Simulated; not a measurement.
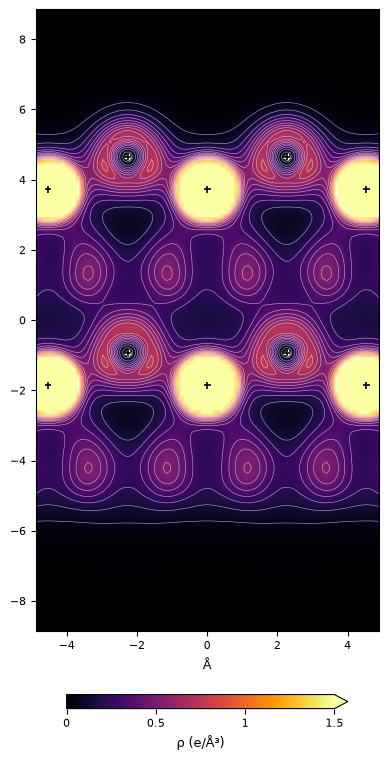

The valence pseudo-density on a plane through atoms (crosses mark nuclei in the plane).

Theory: Kohn-Sham DFT of a periodic cell, PBE, built-in PAW.

Candidates:
A. Al$_{2}$O$_{3}$, a = 4.80 Å, b = 4.80 Å, c = 13.39 Å, α = 90.00°, β = 90.00°, γ = 120.00°. Space group R-3; a cell that goes back to a database of computed crystals (as listed there, or changed since), not necessarily the ambient phase; computed pressure about 8 GPa in this cell.
B. InP, a = 5.54 Å, b = 5.54 Å, c = 5.54 Å, α = 90.00°, β = 90.00°, γ = 90.00°. Space group Fm-3m; a cell that goes back to a database of computed crystals (as listed there, or changed since), not necessarily the ambient phase.
C. MoP (slab), a = 3.19 Å, b = 3.22 Å, c = 24.30 Å, α = 90.00°, β = 90.00°, γ = 90.00°. Not relaxed (largest force 1.7 eV/Å).

### Which candidate gave the map?

Candidate C: MoP on the (110) plane of the calculation cell, a cut from vacuum to vacuum, which holds Mo and P. Mo–P (2.45 Å): ρ is about 0.54 e/Å³ halfway.

Time and hardware: 3 timed runs behind this (inputs of 2 to 10 atoms) needed 0.81 to 14 s of wall time each, on 2 to 4 threads of Arm Neoverse V2. The hosts were shared, so the times are rough. The program was a development build.
